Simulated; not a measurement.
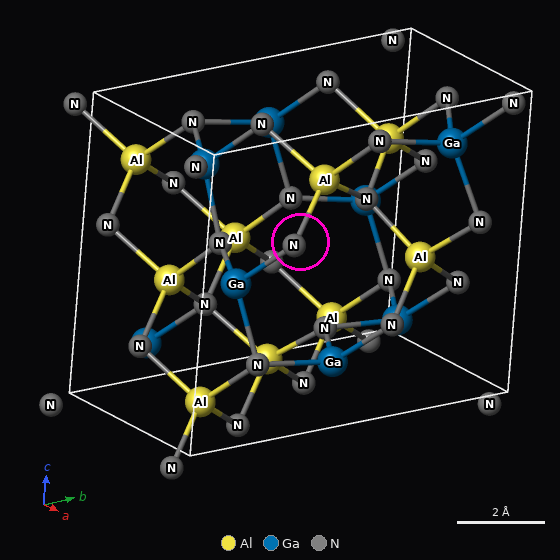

Ball-and-stick model, viewed slightly off an axis. Lines trace the edges of the supercell. The host is AlGaN$_{2}$, in a cell of 36 sites, and the cell carries a charge of -2. A ring marks the defect's site.

Identify the point defect.

Answer. A gallium vacancy. Around the empty site lie four N at about 2.1 to 2.2 Å.

Setup: DFT PBE, scalar-relativistic, plane waves, PAW; an energy cutoff of 420 eV, a 2×2×2 mesh of k-points, Gaussian smearing of 0.01 eV, collinear spins.

Is the defect magnetic?

Answer. Yes, a net moment of 1.0 μB per cell in this solution.

The atoms were relaxed in the host's cell with DFT PBE, scalar-relativistic, plane waves, PAW.

The PBE relaxation behind this (35 atoms in its input) needed 76 s of wall time on 4 threads (processor not recorded). The program was a development build.
